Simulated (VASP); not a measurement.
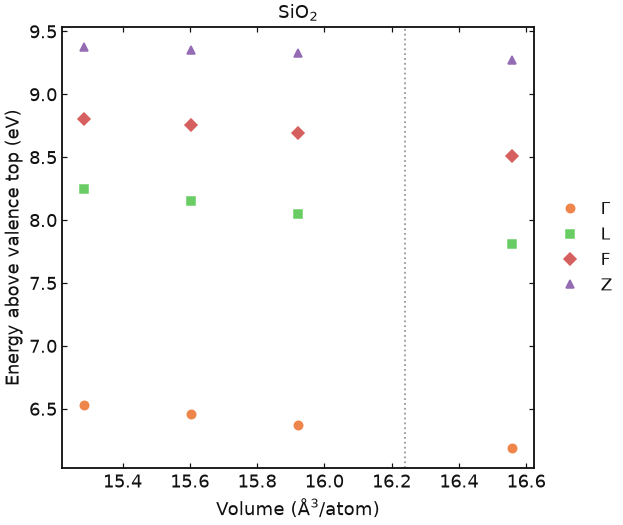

Lowest conduction level at each named k point, counted from the valence-band top at Γ. In reduced coordinates of the cell that was run, L is (0.5, 0, 0), F is (0.5, −0.5, 0) and Z is (0.5, −0.5, 0.5). One run is left out (dotted line).

System: SiO2, space group R32 (No. 155), 9 atoms in the primitive cell. The cell is scaled at fixed shape and fractional positions. At 15.92 Å³/atom, a = 7.949 Å, c = 7.856 Å (hexagonal axes). VASP 6.6.1; r2SCAN, VASP PAW PBE potentials, release 64 (Si, O), no spin polarisation, no spin-orbit coupling, 4×4×4 k mesh, 520 eV cutoff, Gaussian smearing of 0.02 eV.

```
       volume  Γ (eV)  L (eV)  F (eV)  Z (eV)
15.29 Å³/atom    6.53    8.25    8.80    9.37
15.60 Å³/atom    6.45    8.15    8.75    9.35
15.92 Å³/atom    6.37    8.05    8.69    9.32
16.56 Å³/atom    6.19    7.81    8.51    9.28
```

> Fill in the row for 16.24 Å³/atom.

Fits through the other points against the logarithm of the volume give 6.28 eV at Γ (a straight line), 7.93 eV at L (a parabola), 8.61 eV at F (a parabola) and 9.30 eV at Z (a straight line). The run itself gives 6.28, 7.93, 8.62 and 9.30 eV, within 0.01 eV of the estimates.

> Which of these conduction levels is lowest, and does that change?

The lowest is the one at Γ, over the whole range, so among these points the gap stays direct.

The PAW data sets were made with another functional. LDA, GGA and most meta-GGA functionals understate gaps. The usual form of SiO2 is α-quartz.

Timing: 5 timed runs behind this (r2SCAN equation of state; inputs of 9 atoms) needed 75 to 82 s of wall time each (median 76 s), on 4 MPI ranks of Intel Xeon Platinum 8259CL (Skylake/Cascade Lake). Launch command: `mpirun -np 4 vasp_std > vasp.out`. The hosts were shared, so the times are rough.
